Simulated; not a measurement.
System: MgO₂, space group R-3m (No. 166).

Input file:
```
crystal:
  lattice:
    - [1.5838202725, 0.9144190607, 3.4573639326]
    - [-1.5838202725, 0.9144190607, 3.4573639326]
    - [0.0, -1.8288381213, 3.4573639326]
  atoms:
    - { symbol: Mg, position: [0.0, 0.0, 0.0] }
    - { symbol: O, position: [0.4291429059, 0.4291429059, 0.4291429059] }
    - { symbol: O, position: [0.5708570941, 0.5708570941, 0.5708570941] }
kpoints:
  mp_grid: { grid: [8, 8, 8] }
hamiltonian:
  xc: pbesol
scf:
  occupations: { method: fixed }
phonons:
  method: dfpt
  dielectric: true
  qpoints: [[0, 0, 0]]
  rigid_motions: translations
```

Command:
```bash
dft run input.yaml --threads 2 --pin off --max-ram 2211MiB --backend cpu --events-out ev --progress --plain --runs-dir out
```

Calculation: Born effective charges by linear response at the zone centre, in units of the proton charge, Cartesian axes of the given cell; DFT, PBEsol, plane waves, PAW. Level: PBEsol, no spin polarisation.

periodic directions 3; potentials PAW; wave cutoff 420 eV; k mesh 8×8×8.

What does the calculation give for the mean Born effective charge of each atom? The cases: Mg; O 1; O 2.

The largest in size is that of Mg, 2.04 e, and the charges add up to 0.00 e. The diagonal components of each atom differ by at most 0.05 e.

```tsv
atom	mean Born effective charge (e)	Born charge xx (e)	Born charge zz (e)
Mg	2.04	2.022	2.068
O 1	-1.02	-1.011	-1.034
O 2	-1.02	-1.011	-1.034
```

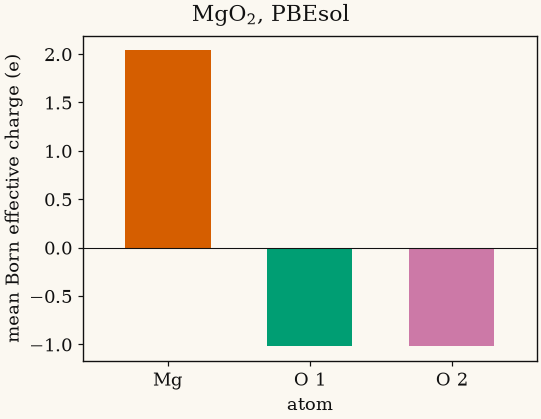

Time and hardware: the PBEsol phonon run behind this took 43 s of wall time on 2 threads of Arm Neoverse V1, with a peak memory of 0.53 GiB. The host was shared, and the program was a development build.
